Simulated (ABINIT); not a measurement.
# Band-structure run of TiO (part 4 of 4)

TiO (2 atoms in the cell); Kohn-Sham DFT of a periodic cell, PBEsol, PseudoDojo NC SR PBEsol v0.4.1 standard, no spin polarisation (ABINIT 10.8.3); cutoff 1142.88 eV, 10×10×8 k-mesh, fermi-dirac of 0.05 eV. The structure derives from an entry of the Crystallography Open Database.

Geometry of the input (Å; fractional positions):
```
3.0310  0.0000  0.0000
-1.5155  2.6249  0.0000
0.0000  0.0000  3.2377
Ti 0.6667  0.3333  0.0000
O  0.0000  0.0000  0.5000
```

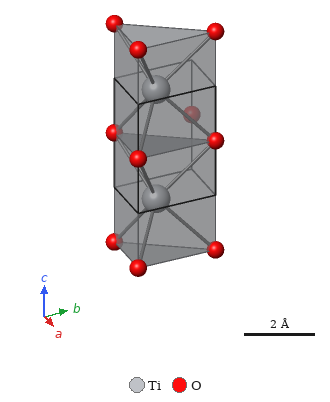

**Figure 1.** The structure as given in the input (polyhedral view of the cell of the calculation, seen slightly off an axis; polyhedra are completed across the faces of the cell). An atom can appear more than once, as a periodic image.

**The program's output, continued**
```
--- !ResultsGS
iteration_state: {dtset: 2, }
comment   : Summary of ground state results
lattice_vectors:
- [  5.7277599,   0.0000000,   0.0000000, ]
- [ -2.8638799,   4.9603856,   0.0000000, ]
- [  0.0000000,   0.0000000,   6.1183663, ]
lattice_lengths: [   5.72776,    5.72776,    6.11837, ]
lattice_angles: [ 90.000,  90.000, 120.000, ] # degrees, (23, 13, 12)
lattice_volume:   1.7383440E+02
convergence: {deltae:  0.000E+00, res2:  0.000E+00, residm:  9.977E-12, diffor:  0.000E+00, }
etotal    :  -7.58509046E+01
entropy   :   0.00000000E+00
fermie    :   3.09376447E-01
cartesian_stress_tensor: null
pressure_GPa: null
xred      :
- [  6.6667E-01,   3.3333E-01,   0.0000E+00, Ti]
- [  3.3333E-11,  -3.3333E-11,   5.0000E-01,  O]
cartesian_forces: null
force_length_stats: {min: null, max: null, mean: null, }
...

 Integrated electronic density in atomic spheres:
 ------------------------------------------------
 Atom  Sphere_radius  Integrated_density
    1        2.00000          9.40854217
    2        2.00000          6.01641930
================================================================================

 ----iterations are completed or convergence reached----

 Mean square residual over all n,k,spin=   45.449E-13; max=  99.773E-13
 reduced coordinates (array xred) for    2 atoms
       0.666666666700      0.333333333300      0.000000000000
       0.000000000033     -0.000000000033      0.500000000000

 cartesian coordinates (angstrom) at end:
    1      1.51549999910383     0.87497433230057     0.00000000000000
    2      0.00000000015155    -0.00000000008750     1.61884999890153
 length scales=  5.727759883700  5.727759883800  6.118366273700 bohr
              =  3.030999997922  3.030999997975  3.237699997803 angstroms
 Eigenvalues (   eV  ) for nkpt=  56  k points:
 kpt#   1, nband= 19, wtk=  1.00000, kpt=  0.0000  0.0000  0.0000 (reduced coord)
 -49.36377  -25.75821  -25.43289  -25.43289  -11.12761    3.95969    4.59614    4.59614
   6.05927    8.95958    9.44378    9.44378    9.87804    9.87804   20.73290   22.40402
  24.09674   24.09674   26.10192
 kpt#   2, nband= 19, wtk=  1.00000, kpt=  0.0556  0.0000  0.0000 (reduced coord)
 -49.36227  -25.75671  -25.44408  -25.43537  -11.10563    3.93965    4.44729    4.59827
   6.12531    9.07293    9.43482    9.46865    9.86716    9.89768   20.73357   22.37283
  23.70697   24.13663   26.47371
 kpt#   3, nband= 19, wtk=  1.00000, kpt=  0.1111  0.0000  0.0000 (reduced coord)
 -49.35798  -25.75240  -25.47620  -25.44250  -11.04199    3.88325    4.06914    4.60330
   6.30437    9.14958    9.54362    9.62631    9.83599    9.95116   20.72021   22.29665
  22.96290   24.23877   27.11998
 kpt#   4, nband= 19, wtk=  1.00000, kpt=  0.1667  0.0000  0.0000 (reduced coord)
 -49.35138  -25.74578  -25.52510  -25.45341  -10.94346    3.58141    3.80032    4.60797
   6.55469    9.03648    9.66828    9.78867   10.02437   10.10439   20.62796   22.21739
  22.22633   24.35129   27.55540
 kpt#   5, nband= 19, wtk=  1.00000, kpt=  0.2222  0.0000  0.0000 (reduced coord)
 -49.34328  -25.73765  -25.58456  -25.46676  -10.82075    3.07307    3.70382    4.60893
   6.80649    8.95114    9.73129    9.83796   10.10007   10.64555   20.28852   21.71503
  22.17980   24.39862   27.58431
 kpt#   6, nband= 19, wtk=  1.00000, kpt=  0.2778  0.0000  0.0000 (reduced coord)
 -49.33465  -25.72900  -25.64725  -25.48093  -10.68771    2.59987    3.60679    4.60457
   6.96096    9.01771    9.67104   10.03988   10.16404   11.17950   19.60153   21.52518
  22.21227   24.31920   27.39921
 kpt#   7, nband= 19, wtk=  1.00000, kpt=  0.3333  0.0000  0.0000 (reduced coord)
 -49.32652  -25.72085  -25.70560  -25.49420  -10.56017    2.19807    3.52040    4.59587
   6.97239    9.26391    9.61515   10.20902   10.25114   11.68971   18.73549   21.49642
  22.31566   24.11804   27.24695
 kpt#   8, nband= 19, wtk=  1.00000, kpt=  0.3889  0.0000  0.0000 (reduced coord)
 -49.31988  -25.75279  -25.71420  -25.50500  -10.45420    1.89299    3.45311    4.58571
   6.90215    9.57010    9.57985   10.23520   10.44007   12.17490   17.86253   21.51323
  22.45956   23.87102   27.20559
 kpt#   9, nband= 19, wtk=  1.00000, kpt=  0.4444  0.0000  0.0000 (reduced coord)
 -49.31554  -25.78341  -25.70986  -25.51204  -10.38398    1.70252    3.41059    4.57773
   6.83012    9.54093    9.82583   10.24736   10.57215   12.58696   17.16133   21.53353
  22.58767   23.67482   27.23514
 kpt#  10, nband= 19, wtk=  1.00000, kpt=  0.5000  0.0000  0.0000 (reduced coord)
 -49.31403  -25.79401  -25.70835  -25.51448  -10.35939    1.63777    3.39607    4.57472
   6.80160    9.53085    9.91623   10.25069   10.61974   12.76612   16.87660   21.54168
  22.63949   23.60088   27.25755
 kpt#  11, nband= 19, wtk=  1.00000, kpt=  0.4667  0.0667  0.0000 (reduced coord)
 -49.31350  -25.78894  -25.70782  -25.52452  -10.35159    1.68366    3.39888    4.42867
   6.92985    9.39191    9.89062   10.38200   10.40034   13.08916   16.91008   21.26772
  22.73977   23.73199   27.29757
 kpt#  12, nband= 19, wtk=  1.00000, kpt=  0.4333  0.1333  0.0000 (reduced coord)
 -49.31207  -25.77411  -25.70638  -25.55269  -10.33042    1.81767    3.40569    4.06491
   7.25853    9.14020    9.79409    9.97935   10.61319   13.82669   17.00083   20.54266
  23.03813   24.10670   27.35785
 kpt#  13, nband= 19, wtk=  1.00000, kpt=  0.4000  0.2000  0.0000 (reduced coord)
 -49.31019  -25.75069  -25.70451  -25.59348  -10.30233    2.02813    3.41266    3.60958
   7.70038    8.91580    9.47336    9.72464   10.81104   14.73315   17.12684   19.54478
  23.52588   24.68181   27.06056
 kpt#  14, nband= 19, wtk=  1.00000, kpt=  0.3667  0.2667  0.0000 (reduced coord)
 -49.30852  -25.72079  -25.70284  -25.63861  -10.27706    2.28731    3.17016    3.41635
   8.16513    8.76930    9.12785    9.54190   10.93490   15.67971   17.25781   18.45409
  24.18210   25.32545   26.01346
 kpt#  15, nband= 19, wtk=  1.00000, kpt=  0.3333  0.3333  0.0000 (reduced coord)
 -49.30780  -25.70213  -25.69543  -25.67042  -10.26608    2.46341    2.92709    3.41675
   8.40428    8.71972    9.00709    9.41019   10.97542   16.32426   17.23540   17.81596
  24.81169   25.25953   25.64731
 kpt#  16, nband= 19, wtk=  1.00000, kpt=  0.3000  0.3000  0.0000 (reduced coord)
 -49.30871  -25.71570  -25.70304  -25.64203  -10.28038    2.32239    3.14043    3.41879
   8.27249    8.76610    8.90509    9.64116   10.93881   15.56140   17.61343   18.23508
  24.17449   25.37136   26.01813
 kpt#  17, nband= 19, wtk=  1.00000, kpt=  0.2667  0.2667  0.0000 (reduced coord)
 -49.31171  -25.72749  -25.70603  -25.60372  -10.32779    2.19044    3.43106    3.49029
   8.06270    8.70700    8.89205   10.00367   10.84007   14.41724   18.05459   19.07098
  23.48817   24.85095   27.08355
 kpt#  18, nband= 19, wtk=  1.00000, kpt=  0.2333  0.2333  0.0000 (reduced coord)
 -49.31693  -25.71890  -25.71125  -25.56627  -10.41063    2.19439    3.46219    3.83727
   7.82281    8.57453    9.07096   10.23801   10.69819   13.31565   18.56364   19.91150
  22.93958   24.39237   27.36732
 kpt#  19, nband= 19, wtk=  1.00000, kpt=  0.2000  0.2000  0.0000 (reduced coord)
 -49.32414  -25.71847  -25.68973  -25.53185  -10.52453    2.34933    3.51732    4.13763
   7.54421    8.55437    9.27188   10.28122   10.53285   12.33477   19.16715   20.61110
  22.54360   24.13179   27.68693
 kpt#  20, nband= 19, wtk=  1.00000, kpt=  0.1667  0.1667  0.0000 (reduced coord)
 -49.33275  -25.72710  -25.64360  -25.50178  -10.65898    2.64576    3.59584    4.36377
   7.23730    8.63679    9.46523   10.15071   10.36242   11.50296   19.80375   21.12382
  22.30190   24.10545   28.06861
 kpt#  21, nband= 19, wtk=  1.00000, kpt=  0.1333  0.1333  0.0000 (reduced coord)
 -49.34187  -25.73624  -25.58719  -25.47687  -10.79944    3.05821    3.69084    4.50590
   6.91527    8.79258    9.62821    9.92798   10.20280   10.79954   20.33977   21.56414
  22.20231   24.21289   28.12278
 kpt#  22, nband= 19, wtk=  1.00000, kpt=  0.1000  0.1000  0.0000 (reduced coord)
 -49.35048  -25.74487  -25.52919  -25.45751  -10.92990    3.54457    3.78998    4.57531
   6.59860    8.98128    9.71201    9.74860   10.06675   10.18063   20.62819   22.15386
  22.21466   24.27699   27.76567
 kpt#  23, nband= 19, wtk=  1.00000, kpt=  0.0667  0.0667  0.0000 (reduced coord)
 -49.35753  -25.75195  -25.47898  -25.44377  -11.03539    3.87761    4.03877    4.59721
   6.32309    9.13805    9.55723    9.65828    9.82549    9.96368   20.71877   22.29038
  22.90951   24.22866   27.18959
 kpt#  24, nband= 19, wtk=  1.00000, kpt=  0.0333  0.0333  0.0000 (reduced coord)
 -49.36216  -25.75659  -25.44493  -25.43560  -11.10389    3.93808    4.43636    4.59802
   6.13044    9.08017    9.43513    9.47106    9.86582    9.89969   20.73354   22.37048
  23.68173   24.13843   26.49865
 kpt#  25, nband= 19, wtk=  1.00000, kpt=  0.0000  0.0000  0.0000 (reduced coord)
 -49.36377  -25.75821  -25.43289  -25.43289  -11.12761    3.95969    4.59614    4.59614
   6.05927    8.95958    9.44378    9.44378    9.87804    9.87804   20.73290   22.40402
  24.09674   24.09674   26.10192
 kpt#  26, nband= 19, wtk=  1.00000, kpt=  0.0000  0.0000  0.0714 (reduced coord)
 -49.36317  -25.76639  -25.43236  -25.43236  -11.10333    3.68122    4.60784    4.60784
   6.30449    9.09284    9.33390    9.33390    9.94822    9.94822   20.46040   22.45897
  24.18925   24.18925   26.26436
 kpt#  27, nband= 19, wtk=  1.00000, kpt=  0.0000  0.0000  0.1429 (reduced coord)
 -49.36150  -25.78925  -25.43086  -25.43086  -11.03467    3.09378    4.64051    4.64051
   6.80092    9.12362    9.12362    9.48085   10.04626   10.04626   19.68622   22.74913
  24.46614   24.46614   26.54337
 kpt#  28, nband= 19, wtk=  1.00000, kpt=  0.0000  0.0000  0.2143 (reduced coord)
 -49.35908  -25.82209  -25.42871  -25.42871  -10.93376    2.45771    4.68729    4.68729
   7.31773    8.91208    8.91208   10.08519   10.09331   10.09331   18.60807   23.31921
  24.92196   24.92196   26.63663
 kpt#  29, nband= 19, wtk=  1.00000, kpt=  0.0000  0.0000  0.2857 (reduced coord)
 -49.35639  -25.85830  -25.42631  -25.42631  -10.81924    1.88534    4.73838    4.73838
   7.78271    8.73763    8.73763   10.08276   10.08276   10.85162   17.40550   24.09939
  25.53713   25.53713   26.47328
 kpt#  30, nband= 19, wtk=  1.00000, kpt=  0.0000  0.0000  0.3571 (reduced coord)
 -49.35397  -25.89070  -25.42415  -25.42415  -10.71358    1.43661    4.78334    4.78334
   8.16035    8.61622    8.61622   10.03608   10.03608   11.73654   16.17600   24.97696
  26.18640   26.26096   26.26097
 kpt#  31, nband= 19, wtk=  1.00000, kpt=  0.0000  0.0000  0.4286 (reduced coord)
 -49.35230  -25.91300  -25.42266  -25.42266  -10.63896    1.15097    4.81366    4.81366
   8.41127    8.54867    8.54867    9.98692    9.98692   12.71402   14.97689   25.72431
  25.97010   26.96318   26.96322
 kpt#  32, nband= 19, wtk=  1.00000, kpt=  0.0000  0.0000  0.5000 (reduced coord)
 -49.35170  -25.92094  -25.42212  -25.42212  -10.61202    1.05292    4.82430    4.82430
   8.49976    8.52765    8.52765    9.96626    9.96626   13.60463   14.00963   25.80813
  26.12788   27.30577   27.30610
 kpt#  33, nband= 19, wtk=  1.00000, kpt=  0.0556  0.0000  0.5000 (reduced coord)
 -49.35024  -25.91839  -25.43259  -25.42452  -10.60426    1.09862    4.74291    4.78949
   8.28690    8.57830    8.72877    9.89360    9.99831   13.80045   14.02677   25.19261
  26.06973   27.38978   27.79485
 kpt#  34, nband= 19, wtk=  1.00000, kpt=  0.1111  0.0000  0.5000 (reduced coord)
 -49.34605  -25.91105  -25.46266  -25.43140  -10.58168    1.22925    4.51134    4.69200
   8.05565    8.72700    8.93741    9.73172   10.08741   14.07066   14.31730   24.15390
  25.65733   27.51631   27.66394
 kpt#  35, nband= 19, wtk=  1.00000, kpt=  0.1667  0.0000  0.5000 (reduced coord)
 -49.33961  -25.89980  -25.50849  -25.44193  -10.54639    1.42588    4.16560    4.54988
   7.84015    8.96368    9.15125    9.57023   10.21570   14.12467   15.02336   23.11463
  24.57787   26.27941   27.78531
 kpt#  36, nband= 19, wtk=  1.00000, kpt=  0.2222  0.0000  0.5000 (reduced coord)
 -49.33171  -25.88598  -25.56432  -25.45482  -10.50187    1.65879    3.75708    4.38589
   7.66916    9.27064    9.37834    9.45438   10.36116   14.17481   15.80886   22.16953
  23.17793   25.13814   28.01716
 kpt#  37, nband= 19, wtk=  1.00000, kpt=  0.2778  0.0000  0.5000 (reduced coord)
 -49.32328  -25.87124  -25.62328  -25.46849  -10.45294    1.89223    3.34065    4.22197
   7.56681    9.38981    9.61972    9.62104   10.50349   14.21846   16.58975   21.36083
  21.75506   24.09551   28.62317
 kpt#  38, nband= 19, wtk=  1.00000, kpt=  0.3333  0.0000  0.5000 (reduced coord)
 -49.31535  -25.85737  -25.67827  -25.48131  -10.40540    2.09292    2.96517    4.07643
   7.53942    9.36468    9.86600    9.97752   10.62704   14.26513   17.29172   20.44319
  20.71753   23.19531   28.65512
 kpt#  39, nband= 19, wtk=  1.00000, kpt=  0.3889  0.0000  0.5000 (reduced coord)
 -49.30887  -25.84604  -25.72281  -25.49174  -10.36548    2.23946    2.66934    3.96312
   7.56744    9.36255   10.09294   10.29218   10.72129   14.32724   17.84218   19.34669
  20.26353   22.48956   28.87223
 kpt#  40, nband= 19, wtk=  1.00000, kpt=  0.4444  0.0000  0.5000 (reduced coord)
 -49.30464  -25.83864  -25.75174  -25.49853  -10.33881    2.32544    2.48079    3.89149
   7.61110    9.36833   10.25989   10.51170   10.77994   14.39806   18.18110   18.58879
  20.00944   22.03431   29.01754
 kpt#  41, nband= 19, wtk=  1.00000, kpt=  0.5000  0.0000  0.5000 (reduced coord)
 -49.30317  -25.83607  -25.76177  -25.50088  -10.32944    2.35335    2.41609    3.86702
   7.63107    9.37152   10.32233   10.59093   10.79980   14.43322   18.29107   18.31136
  19.93293   21.87632   29.06435
 kpt#  42, nband= 19, wtk=  1.00000, kpt=  0.4667  0.0667  0.5000 (reduced coord)
 -49.30265  -25.83518  -25.75702  -25.51032  -10.32559    2.36704    2.40826    3.82946
   7.66926    9.38680   10.28483   10.61401   10.80243   14.49524   18.24358   18.36832
  19.91587   21.62220   29.50728
 kpt#  43, nband= 19, wtk=  1.00000, kpt=  0.4333  0.1333  0.5000 (reduced coord)
 -49.30125  -25.83277  -25.74314  -25.53681  -10.31522    2.38438    2.40248    3.73477
   7.77713    9.42384   10.21324   10.64642   10.81070   14.67083   18.04428   18.57293
  19.87320   21.04083   30.18343
 kpt#  44, nband= 19, wtk=  1.00000, kpt=  0.4000  0.2000  0.5000 (reduced coord)
 -49.29941  -25.82960  -25.72111  -25.57525  -10.30166    2.34600    2.44566    3.62556
   7.92877    9.46392   10.15659   10.65299   10.82403   14.92645   17.73557   18.82519
  19.83113   20.43393   29.67244
 kpt#  45, nband= 19, wtk=  1.00000, kpt=  0.3667  0.2667  0.5000 (reduced coord)
 -49.29778  -25.82679  -25.69258  -25.61819  -10.28973    2.30386    2.48058    3.54451
   8.06939    9.49175   10.14015   10.63241   10.83821   15.19253   17.39427   19.01432
  19.82195   20.00394   29.34076
 kpt#  46, nband= 19, wtk=  1.00000, kpt=  0.3333  0.3333  0.5000 (reduced coord)
 -49.29708  -25.82559  -25.66482  -25.65205  -10.28468    2.28264    2.49437    3.51565
   8.12799    9.50115   10.14993   10.61425   10.84506   15.32541   17.21605   19.07657
  19.83149   19.85101   29.22412
 kpt#  47, nband= 19, wtk=  1.00000, kpt=  0.3000  0.3000  0.5000 (reduced coord)
 -49.29797  -25.82713  -25.68765  -25.62153  -10.29096    2.31451    2.47787    3.54396
   8.06880    9.49263   10.11167   10.63718   10.83515   15.17576   17.45213   19.00831
  19.82592   20.00321   29.32637
 kpt#  48, nband= 19, wtk=  1.00000, kpt=  0.2667  0.2667  0.5000 (reduced coord)
 -49.30090  -25.83221  -25.69913  -25.58491  -10.31107    2.42258    2.42641    3.62536
   7.92159    9.47021    9.99182   10.64506   10.80049   14.85699   18.11776   18.74330
  19.89715   20.43478   29.55263
 kpt#  49, nband= 19, wtk=  1.00000, kpt=  0.2333  0.2333  0.5000 (reduced coord)
 -49.30599  -25.84108  -25.69099  -25.54941  -10.34494    2.31883    2.63183    3.75339
   7.75278    9.44115    9.82103   10.53063   10.73619   14.56142   18.24322   19.11848
  20.15129   21.09128   29.71471
 kpt#  50, nband= 19, wtk=  1.00000, kpt=  0.2000  0.2000  0.5000 (reduced coord)
 -49.31303  -25.85335  -25.66339  -25.51675  -10.38992    2.15917    2.92893    3.92005
   7.62875    9.41743    9.62444   10.26551   10.64112   14.36561   17.56778   20.38631
  20.60091   21.91891   29.59258
 kpt#  51, nband= 19, wtk=  1.00000, kpt=  0.1667  0.1667  0.5000 (reduced coord)
 -49.32142  -25.86802  -25.61988  -25.48815  -10.44142    1.94645    3.30096    4.11410
   7.59443    9.41434    9.41633    9.90386   10.51840   14.25632   16.78373   21.23625
  21.85216   22.87858   29.14311
 kpt#  52, nband= 19, wtk=  1.00000, kpt=  0.1333  0.1333  0.5000 (reduced coord)
 -49.33033  -25.88357  -25.56679  -25.46437  -10.49381    1.69994    3.71688    4.31954
   7.66387    9.19305    9.45835    9.52896   10.37619   14.18961   15.94699   22.04405
  23.41422   23.96311   28.61392
 kpt#  53, nband= 19, wtk=  1.00000, kpt=  0.1000  0.1000  0.5000 (reduced coord)
 -49.33873  -25.89826  -25.51233  -25.44582  -10.54145    1.45281    4.13201    4.51552
   7.82268    8.95824    9.20978    9.56026   10.22845   14.13230   15.11598   23.00258
  24.76092   25.34372   28.06720
 kpt#  54, nband= 19, wtk=  1.00000, kpt=  0.0667  0.0667  0.5000 (reduced coord)
 -49.34561  -25.91030  -25.46526  -25.43261  -10.57933    1.24269    4.49106    4.67846
   8.03915    8.73637    8.95870    9.71949   10.09527   14.07488   14.36772   24.07173
  25.66728   26.98807   27.98593
 kpt#  55, nband= 19, wtk=  1.00000, kpt=  0.0333  0.0333  0.5000 (reduced coord)
 -49.35013  -25.91819  -25.43339  -25.42474  -10.60364    1.10223    4.73674    4.78650
   8.27795    8.58200    8.73721    9.88837   10.00074   13.81552   14.02808   25.15463
  26.06462   27.40391   28.37776
 kpt#  56, nband= 19, wtk=  1.00000, kpt=  0.0000  0.0000  0.5000 (reduced coord)
 -49.35170  -25.92094  -25.42212  -25.42212  -10.61202    1.05292    4.82430    4.82430
   8.49976    8.52765    8.52765    9.96626    9.96626   13.60463   14.00963   25.80813
  26.12788   27.30577   27.30610

== END DATASET(S) ==============================================================
================================================================================

 -outvars: echo values of variables after computation  --------
            acell      5.7277598837E+00  5.7277598838E+00  6.1183662737E+00 Bohr
           etotal1    -7.5850904616E+01
            fcart1    -3.8510953874E-25  3.3351464377E-25 -0.0000000000E+00
                       3.8510953874E-25 -3.3351464377E-25 -0.0000000000E+00
            rprim      1.0000000000E+00  0.0000000000E+00  0.0000000000E+00
                      -5.0000000000E-01  8.6602540380E-01  0.0000000000E+00
                       0.0000000000E+00  0.0000000000E+00  1.0000000000E+00
           strten1     1.1534873426E-03  1.1534873416E-03  1.8324828684E-03
                       0.0000000000E+00  0.0000000000E+00  1.3770660119E-13
           xangst      1.5154999991E+00  8.7497433230E-01  0.0000000000E+00
                       1.5155001244E-10 -8.7497440478E-11  1.6188499989E+00
             xred      6.6666666670E-01  3.3333333330E-01  0.0000000000E+00
                       3.3333336091E-11 -3.3333336091E-11  5.0000000000E-01
 Calculation completed.
```

Time and hardware: the PBEsol band structure behind this (2 atoms in its input) took 88 s of wall time on one thread of Arm Neoverse V2. The command was `abinit run.abi > log 2>&1`. The host was shared with other jobs.
